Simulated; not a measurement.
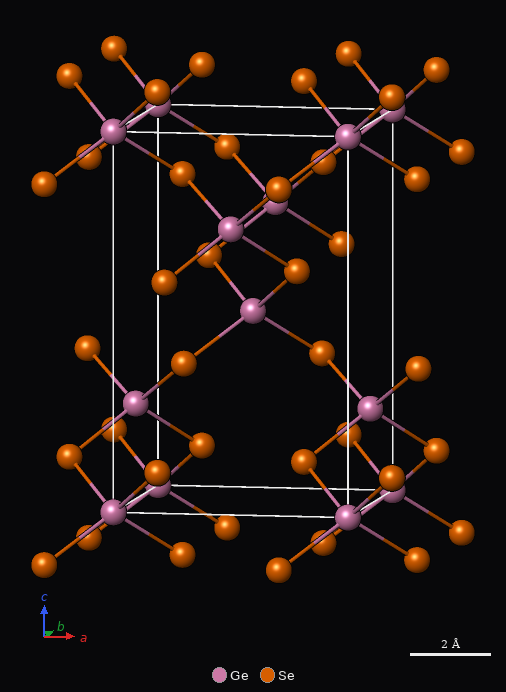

Reference structure: a crystal of GeSe2 (set up in I-42d). Style: ball-and-stick. Shown: the conventional cell (2 times the calculation's cell), slightly off an axis. Lengths and directions refer to the drawn axes.

All numbers below come from DFT PBE, scalar-relativistic, plane waves, PAW. Settings: plane-wave cutoff 420 eV; occupations gaussian; smearing width 0.02 eV; no spin polarisation. The k-mesh is chosen for each cell (6×6×6, 8×8×8).

Change: Every germanium atom is replaced by carbon and every selenium atom is replaced by sulfur, which gives CS$_{2}$. Cell and atoms are relaxed again (to zero pressure within 0.1 GPa, forces under 0.01 eV/Å).

> What does the calculation give for the changed structure?

The volume per atom goes from 29.52 to 15.97 Å³. The volume changes by −45.9 %, with a = b 6.042 → 5.086 Å (−15.8 %), c 9.703 → 7.408 Å (−23.6 %). The space group stays I-42d (No. 122).

Drawn alike, the variant:

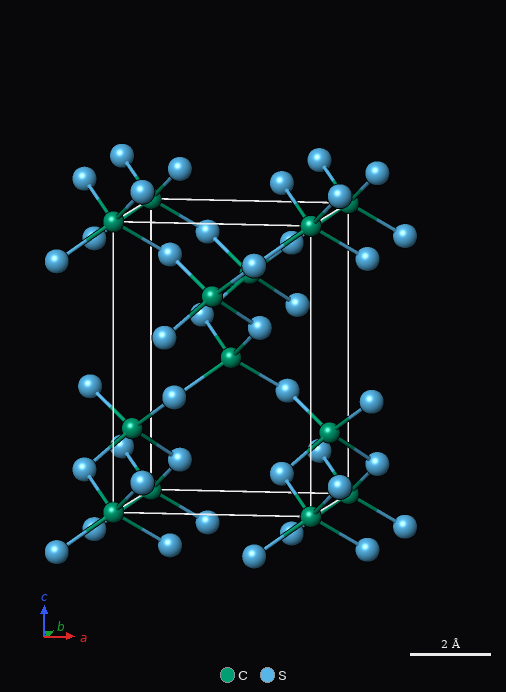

Time and hardware: of two of the runs behind this (PBE cell relaxation; inputs of 6 atoms), the shorter took 38 s of wall time and the longer 62 s, on 1 to 4 threads of Arm Neoverse V1. The hosts were shared, so the times are rough. The program was a development build.
